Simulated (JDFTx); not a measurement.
# TlI: single-point calculation (part 2 of 2)

The same run, continued: TlI (2 atoms in the cell); Kohn-Sham DFT of a periodic cell, PBE0, PseudoDojo-SR-PBE-0.5-standard + PseudoDojo-SR-PBE-0.4.1-standard, no spin polarisation (JDFTx 1.7.0 (patched build)); cutoff 952.4 eV, 2×2×2 k-mesh, fermi-dirac of 0.05 eV. The structure derives from an entry of the Crystallography Open Database. The settings are looser than a standard set-up, so the numbers are not reference values.

Geometry of the input (Å; fractional positions):
```
4.1980  0.0000  0.0000
0.0000  4.1980  0.0000
0.0000  0.0000  4.1980
Tl 0.0000  0.0000  0.0000
I  0.5000  0.5000  0.5000
```

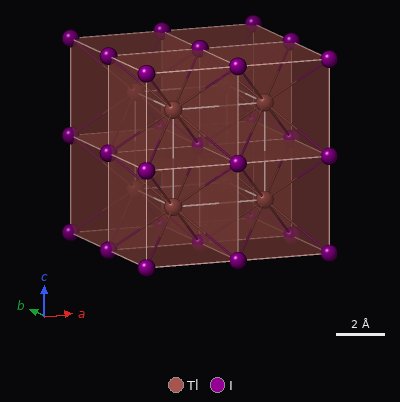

**Figure 1.** The structure (polyhedral view of the cell of the calculation, seen slightly off an axis; polyhedra are completed across the faces of the cell). An atom can appear more than once, as a periodic image.

Output, continued:
```
SCF: Cycle: 39   F: -61.626999936654855   dF: -2.646e-07   |Residual|: 3.123e-06   |deigs|: 3.903e-06
	FillingsUpdate:  mu: +0.218713595  nElectrons: 20.000000
SCF: Cycle: 40   F: -61.627000014600142   dF: -7.795e-08   |Residual|: 6.265e-06   |deigs|: 4.095e-06
	FillingsUpdate:  mu: +0.218713409  nElectrons: 20.000000
SCF: Cycle: 41   F: -61.626999984601106   dF: +3.000e-08   |Residual|: 4.289e-06   |deigs|: 3.985e-06
	FillingsUpdate:  mu: +0.218713402  nElectrons: 20.000000
SCF: Cycle: 42   F: -61.627000013546592   dF: -2.895e-08   |Residual|: 4.477e-06   |deigs|: 3.875e-06
	FillingsUpdate:  mu: +0.218713497  nElectrons: 20.000000
SCF: Cycle: 43   F: -61.627000216753451   dF: -2.032e-07   |Residual|: 7.402e-06   |deigs|: 4.069e-06
	FillingsUpdate:  mu: +0.218713429  nElectrons: 20.000000
SCF: Cycle: 44   F: -61.627000181625050   dF: +3.513e-08   |Residual|: 6.066e-06   |deigs|: 3.995e-06
	FillingsUpdate:  mu: +0.218713386  nElectrons: 20.000000
SCF: Cycle: 45   F: -61.627000000346314   dF: +1.813e-07   |Residual|: 2.743e-06   |deigs|: 3.984e-06
	FillingsUpdate:  mu: +0.218713392  nElectrons: 20.000000
SCF: Cycle: 46   F: -61.626999996811911   dF: +3.534e-09   |Residual|: 2.962e-06   |deigs|: 3.852e-06
	FillingsUpdate:  mu: +0.218713159  nElectrons: 20.000000
SCF: Cycle: 47   F: -61.626999657878997   dF: +3.389e-07   |Residual|: 1.893e-06   |deigs|: 4.144e-06
	FillingsUpdate:  mu: +0.218713188  nElectrons: 20.000000
SCF: Cycle: 48   F: -61.626999644924005   dF: +1.295e-08   |Residual|: 2.729e-06   |deigs|: 3.967e-06
	FillingsUpdate:  mu: +0.218713183  nElectrons: 20.000000
SCF: Cycle: 49   F: -61.626999608626605   dF: +3.630e-08   |Residual|: 2.983e-06   |deigs|: 3.899e-06
	FillingsUpdate:  mu: +0.218713210  nElectrons: 20.000000
SCF: Cycle: 50   F: -61.626999616563467   dF: -7.937e-09   |Residual|: 2.434e-06   |deigs|: 3.863e-06
	FillingsUpdate:  mu: +0.218713314  nElectrons: 20.000000
SCF: Cycle: 51   F: -61.626999750833640   dF: -1.343e-07   |Residual|: 1.678e-07   |deigs|: 4.015e-06
	FillingsUpdate:  mu: +0.218713297  nElectrons: 20.000000
SCF: Cycle: 52   F: -61.626999749384495   dF: +1.449e-09   |Residual|: 1.808e-07   |deigs|: 3.954e-06
	FillingsUpdate:  mu: +0.218713291  nElectrons: 20.000000
SCF: Cycle: 53   F: -61.626999766260241   dF: -1.688e-08   |Residual|: 1.979e-07   |deigs|: 4.036e-06
	FillingsUpdate:  mu: +0.218713295  nElectrons: 20.000000
SCF: Cycle: 54   F: -61.626999767988380   dF: -1.728e-09   |Residual|: 1.273e-07   |deigs|: 4.006e-06
SCF: Converged (|Delta E|<1.000000e-07 for 2 iters).

	FillingsUpdate:  mu: +0.218713295  nElectrons: 20.000000
VxxLoop: Iter:  0   F: -61.626999767988380   dF: -3.120e-02
Constructing ACE exchange operator ... done.

	FillingsUpdate:  mu: +0.218473329  nElectrons: 20.000000
SCF: Cycle:  0   F: -61.623173554751617   dF: +3.826e-03   |Residual|: 5.297e-03   |deigs|: 6.096e-03
	FillingsUpdate:  mu: +0.218473125  nElectrons: 20.000000
SCF: Cycle:  1   F: -61.623190050298405   dF: -1.650e-05   |Residual|: 5.456e-03   |deigs|: 3.705e-05
	FillingsUpdate:  mu: +0.218473056  nElectrons: 20.000000
[... 34 further cycles ...]
SCF: Cycle: 36   F: -61.622787298165157   dF: -2.337e-08   |Residual|: 1.114e-06   |deigs|: 6.049e-08
	FillingsUpdate:  mu: +0.218005715  nElectrons: 20.000000
SCF: Cycle: 37   F: -61.622787300399608   dF: -2.234e-09   |Residual|: 1.213e-06   |deigs|: 7.294e-08
SCF: Converged (|Delta E|<1.000000e-07 for 2 iters).

	FillingsUpdate:  mu: +0.218005715  nElectrons: 20.000000
VxxLoop: Iter:  1   F: -61.622787300399608   dF: +4.212e-03
Constructing ACE exchange operator ... done.

	FillingsUpdate:  mu: +0.218018116  nElectrons: 20.000000
SCF: Cycle:  0   F: -61.622353863335299   dF: +4.334e-04   |Residual|: 4.276e-04   |deigs|: 3.555e-04
	FillingsUpdate:  mu: +0.218018363  nElectrons: 20.000000
SCF: Cycle:  1   F: -61.622354364278259   dF: -5.009e-07   |Residual|: 4.382e-04   |deigs|: 4.199e-05
	FillingsUpdate:  mu: +0.218018336  nElectrons: 20.000000
[... 26 further cycles ...]
SCF: Cycle: 28   F: -61.622321181078185   dF: -1.222e-08   |Residual|: 4.024e-06   |deigs|: 2.518e-07
	FillingsUpdate:  mu: +0.217975244  nElectrons: 20.000000
SCF: Cycle: 29   F: -61.622321223128296   dF: -4.205e-08   |Residual|: 2.577e-06   |deigs|: 3.199e-07
SCF: Converged (|Delta E|<1.000000e-07 for 2 iters).

	FillingsUpdate:  mu: +0.217975244  nElectrons: 20.000000
VxxLoop: Iter:  2   F: -61.622321223128296   dF: +4.661e-04
Constructing ACE exchange operator ... done.

	FillingsUpdate:  mu: +0.217977554  nElectrons: 20.000000
SCF: Cycle:  0   F: -61.622283401383889   dF: +3.782e-05   |Residual|: 3.269e-05   |deigs|: 1.753e-04
	FillingsUpdate:  mu: +0.217977137  nElectrons: 20.000000
SCF: Cycle:  1   F: -61.622283466728170   dF: -6.534e-08   |Residual|: 3.155e-05   |deigs|: 2.096e-05
	FillingsUpdate:  mu: +0.217977551  nElectrons: 20.000000
SCF: Cycle:  2   F: -61.622284945092503   dF: -1.478e-06   |Residual|: 4.147e-05   |deigs|: 1.149e-05
	FillingsUpdate:  mu: +0.217977617  nElectrons: 20.000000
SCF: Cycle:  3   F: -61.622284984343132   dF: -3.925e-08   |Residual|: 4.158e-05   |deigs|: 8.031e-06
	FillingsUpdate:  mu: +0.217977377  nElectrons: 20.000000
SCF: Cycle:  4   F: -61.622284984558199   dF: -2.151e-10   |Residual|: 4.099e-05   |deigs|: 6.116e-06
SCF: Converged (|Delta E|<1.000000e-07 for 2 iters).

	FillingsUpdate:  mu: +0.217977377  nElectrons: 20.000000
VxxLoop: Iter:  3   F: -61.622284984558199   dF: +3.624e-05
Constructing ACE exchange operator ... done.

	FillingsUpdate:  mu: +0.217970768  nElectrons: 20.000000
SCF: Cycle:  0   F: -61.622276102646964   dF: +8.882e-06   |Residual|: 1.224e-05   |deigs|: 2.695e-05
	FillingsUpdate:  mu: +0.217975289  nElectrons: 20.000000
SCF: Cycle:  1   F: -61.622277704022871   dF: -1.601e-06   |Residual|: 2.571e-05   |deigs|: 1.166e-05
	FillingsUpdate:  mu: +0.217973089  nElectrons: 20.000000
[... 16 further cycles ...]
SCF: Cycle: 18   F: -61.622275795894147   dF: -2.997e-08   |Residual|: 5.397e-07   |deigs|: 1.562e-06
	FillingsUpdate:  mu: +0.217973340  nElectrons: 20.000000
SCF: Cycle: 19   F: -61.622275810044371   dF: -1.415e-08   |Residual|: 2.927e-07   |deigs|: 1.451e-06
SCF: Converged (|Delta E|<1.000000e-07 for 2 iters).

	FillingsUpdate:  mu: +0.217973340  nElectrons: 20.000000
VxxLoop: Iter:  4   F: -61.622275810044371   dF: +9.175e-06
Constructing ACE exchange operator ... done.

	FillingsUpdate:  mu: +0.217973147  nElectrons: 20.000000
SCF: Cycle:  0   F: -61.622277884330970   dF: -2.074e-06   |Residual|: 1.064e-06   |deigs|: 3.626e-05
	FillingsUpdate:  mu: +0.217973038  nElectrons: 20.000000
SCF: Cycle:  1   F: -61.622277865469229   dF: +1.886e-08   |Residual|: 1.372e-06   |deigs|: 7.735e-06
	FillingsUpdate:  mu: +0.217973194  nElectrons: 20.000000
[... 3 further cycles ...]
SCF: Cycle:  5   F: -61.622277737964588   dF: -1.245e-08   |Residual|: 2.306e-06   |deigs|: 4.264e-06
	FillingsUpdate:  mu: +0.217973293  nElectrons: 20.000000
SCF: Cycle:  6   F: -61.622277761213098   dF: -2.325e-08   |Residual|: 1.737e-06   |deigs|: 3.745e-06
SCF: Converged (|Delta E|<1.000000e-07 for 2 iters).

	FillingsUpdate:  mu: +0.217973293  nElectrons: 20.000000
VxxLoop: Iter:  5   F: -61.622277761213098   dF: -1.951e-06
Constructing ACE exchange operator ... done.

	FillingsUpdate:  mu: +0.217973655  nElectrons: 20.000000
SCF: Cycle:  0   F: -61.622278152947764   dF: -3.917e-07   |Residual|: 6.368e-07   |deigs|: 1.176e-05
	FillingsUpdate:  mu: +0.217973410  nElectrons: 20.000000
SCF: Cycle:  1   F: -61.622278102037455   dF: +5.091e-08   |Residual|: 6.652e-07   |deigs|: 4.389e-06
	FillingsUpdate:  mu: +0.217973414  nElectrons: 20.000000
SCF: Cycle:  2   F: -61.622278103461483   dF: -1.424e-09   |Residual|: 6.540e-07   |deigs|: 3.974e-06
	FillingsUpdate:  mu: +0.217973531  nElectrons: 20.000000
SCF: Cycle:  3   F: -61.622278185601573   dF: -8.214e-08   |Residual|: 2.886e-07   |deigs|: 3.867e-06
SCF: Converged (|Delta E|<1.000000e-07 for 2 iters).

	FillingsUpdate:  mu: +0.217973531  nElectrons: 20.000000
VxxLoop: Iter:  6   F: -61.622278185601573   dF: -4.244e-07
Constructing ACE exchange operator ... done.

	FillingsUpdate:  mu: +0.217973496  nElectrons: 20.000000
SCF: Cycle:  0   F: -61.622278079614361   dF: +1.060e-07   |Residual|: 7.924e-09   |deigs|: 5.051e-06
	FillingsUpdate:  mu: +0.217973506  nElectrons: 20.000000
SCF: Cycle:  1   F: -61.622278080894972   dF: -1.281e-09   |Residual|: 2.401e-08   |deigs|: 3.680e-06
SCF: Converged (|Residual|<1.000000e-07 for 2 iters).

	FillingsUpdate:  mu: +0.217973506  nElectrons: 20.000000
VxxLoop: Iter:  7   F: -61.622278080894972   dF: +1.047e-07
Constructing ACE exchange operator ... done.

	FillingsUpdate:  mu: +0.217973495  nElectrons: 20.000000
SCF: Cycle:  0   F: -61.622278078264166   dF: +2.631e-09   |Residual|: 8.867e-09   |deigs|: 3.868e-06
	FillingsUpdate:  mu: +0.217973502  nElectrons: 20.000000
SCF: Cycle:  1   F: -61.622278086290983   dF: -8.027e-09   |Residual|: 3.567e-08   |deigs|: 3.411e-06
SCF: Converged (|Residual|<1.000000e-07 for 2 iters).

	FillingsUpdate:  mu: +0.217973502  nElectrons: 20.000000
VxxLoop: Iter:  8   F: -61.622278086290983   dF: -5.396e-09
Setting wave functions to eigenvectors of Hamiltonian
Converging empty states (this may take a while): |deigs|: 1.397e-04
Computing exact exchange ... done.

# Stress tensor in Cartesian coordinates [Eh/a0^3]:
[ -0.000149192            0            0  ]
[            0 -0.000149192            0  ]
[            0            0 -0.000149192  ]

# Ionic positions in lattice coordinates:
ion Tl   0.000000000000000   0.000000000000000   0.000000000000000 1
ion I   0.500000000000000   0.500000000000000   0.500000000000000 1

# Forces in Cartesian coordinates:
force Tl  -0.000000000000000  -0.000000000000000  -0.000000000000000 1
force I  -0.000000000000000  -0.000000000000000   0.000000000000000 1

# Energy components:
   Eewald =      -48.1833118161810887
       EH =       14.3725426748123155
     Eloc =      -42.5306833637058332
      Enl =       -8.4414181199468192
      Exc =      -18.7905855207297670
 Exc_core =        9.2366111543157725
      EXX =       -1.3941558014973410
       KE =       34.1087227066434480
-------------------------------------
     Etot =      -61.6222780862893273
       TS =        0.0000000000016553
-------------------------------------
        F =      -61.6222780862909829

IonicMinimize: Iter:   0  F: -61.622278086290983  |grad|_K:  2.228e-42
IonicMinimize: Converged (|grad|_K<1.000000e-04).

#--- Lowdin population analysis ---
# oxidation-state Tl +0.259
# oxidation-state I -0.229

Dumping 'run.eigStats' ...
	eMin: -0.281314 at state 0 ( [ +0.000000 +0.000000 +0.000000 ] spin 0 )
	HOMO: +0.172812 at state 1 ( [ +0.000000 +0.000000 +0.500000 ] spin 0 )
	mu  : +0.217973
	LUMO: +0.262951 at state 3 ( [ +0.500000 +0.500000 +0.500000 ] spin 0 )
	eMax: +0.703326 at state 3 ( [ +0.500000 +0.500000 +0.500000 ] spin 0 )
	HOMO-LUMO gap: +0.090139
	Optical gap  : +0.105360 at state 1 ( [ +0.000000 +0.000000 +0.500000 ] spin 0 )
Done!
```

Results in brief:

- outcome: converged
- space group (tolerance 0.01 Å): Pm-3m (221)
- electrons treated: 20
- free energy: −1676.8276 eV
- gap on the k-point mesh: 2.45 eV
- pressure: 4.39 GPa
- largest force (length of the vector): under 0.001 eV/Å
- hardware: 1 thread of AMD EPYC (Zen 3), 32 GiB of memory available, shared host

Notes:

Settings noted for this run: exact_exchange_share set to 0.2. The settings depart from the standard set-up of this series, which can bear on the numbers. Points of doubt noted for this run: coarse mesh. The mesh needn't hold the band edges, so the true gap of this method can differ. Spin–orbit coupling is left out, which matters for Tl.
